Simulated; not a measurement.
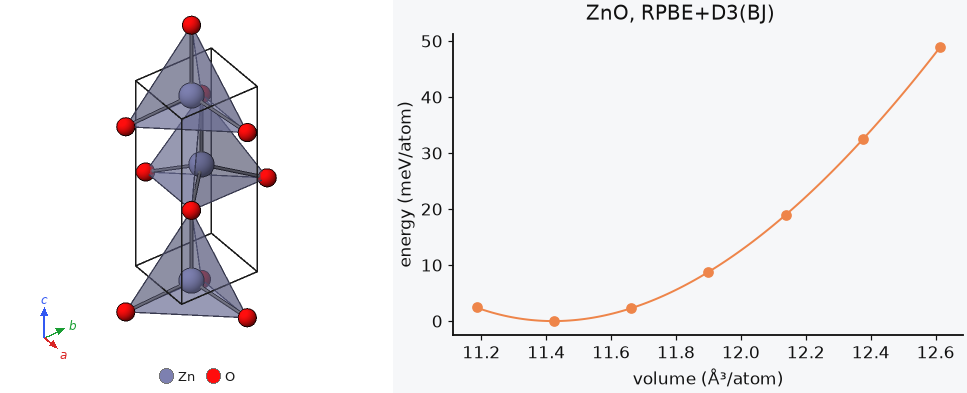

The picture above shows the energy against volume for ZnO, space group P6_3mc (No. 186). The conventional cell is drawn beside the plot.

Cell as given: a = 3.249 Å, b = 3.249 Å, c = 5.206 Å, α = 90.00°, β = 90.00°, γ = 120.00°; 4 atoms.

Computed with an electronic-structure code: plane-wave DFT, no spin polarisation; energies at scaled volumes of the given cell, shape and fractions fixed, counted from the fit's minimum, third-order Birch-Murnaghan fit. Level: RPBE with D3(BJ).

- k mesh: 9×9×5
- occupations: Fermi–Dirac
- smearing width: 0.05 eV
- potentials: built-in PAW
- wave cutoff: 420 eV
- density cutoff: 1680 eV

The numbers behind the figure:

| volume (Å³/atom) | energy (meV/atom) |
| --- | --- |
| 11.19 | 2.42 |
| 11.42 | 0.00 |
| 11.66 | 2.29 |
| 11.90 | 8.74 |
| 12.14 | 18.93 |
| 12.38 | 32.42 |
| 12.61 | 48.85 |

Note: the functional was run on potentials made for another functional; the atomic fractions, and in a volume scan the shape, are frozen while scaling, which makes layered, chain and framework solids too stiff.

The RPBE+D3(BJ) equation of state behind this (4 atoms in its input) took 17 s on 2 threads of Arm Neoverse V1. The host was shared, so the time is rough. The program was a development build.
